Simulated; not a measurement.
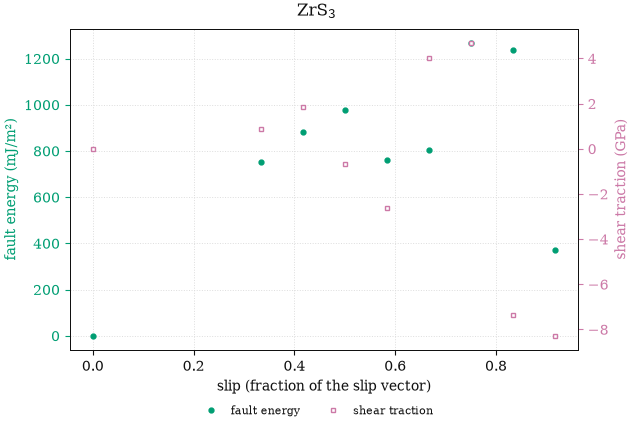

The picture above shows the fault energy and shear traction against slip for ZrS₃, space group P2_1/m (No. 11).

The given structure:
```
CELL_PARAMETERS angstrom
0.00000 -3.60162 0.00000
-3.93568 0.00000 -9.03010
10.16022 0.00000 0.02409
ATOMIC_POSITIONS crystal
Zr 0.25000 0.34754 0.31561
Zr 0.25000 0.34754 0.81561
Zr 0.75000 0.65246 0.68439
Zr 0.75000 0.65246 0.18439
S 0.25000 0.82476 0.85366
S 0.25000 0.82476 0.35366
S 0.75000 0.17524 0.14634
S 0.75000 0.17524 0.64634
S 0.75000 0.55454 0.39623
S 0.75000 0.55454 0.89623
S 0.25000 0.44546 0.60377
S 0.25000 0.44546 0.10377
S 0.75000 0.17542 0.35107
S 0.75000 0.17542 0.85107
S 0.25000 0.82458 0.64893
S 0.25000 0.82458 0.14893
```

Computed with an electronic-structure code: rigid slide of a crystal across a plane by tilting cell vector c, one fault a cell, unrelaxed, by plane-wave density functional theory with PAW datasets, free energies less that of the undisturbed cell; scalar-relativistic. Level: PBEsol, no spin polarisation.

- wave cutoff: 420 eV
- k mesh: 7×3×3
- occupations: Gaussian
- smearing width: 0.05 eV
- k shift: (0, 0, 0) (mesh steps)
- start: relaxed
- height of the cut: 0 (fraction of cell vector c)
- slip vector: (1, -1) (multiples of cell vectors a and b)

The points at slip 0.0833, 0.1667 and 0.2500 are left out of the plot. What values does the calculation give there?

```
slip (fraction of the slip vector)  fault energy (mJ/m²)  shear traction (GPa)
                            0.0833                 345.3                  6.49
                            0.1667                 779.6                  2.26
                            0.2500                 771.0                 -1.18
```

Limits of the calculation: gap closes along the scan on a mesh chosen for the insulator; odd k mesh can miss points on the zone edge.

Cost: 12 of the runs behind this (PBEsol single point; inputs of 16 atoms) took 19 to 31 s of wall time each (median 23 s), on 2 threads of Arm Neoverse V2. Launch command: `dft run input.yaml --threads 2 --pin off --max-ram 5120MiB --backend cpu --events-out ev --progress --plain --runs-dir out`. The hosts were shared, so the times are rough. The program was a development build.
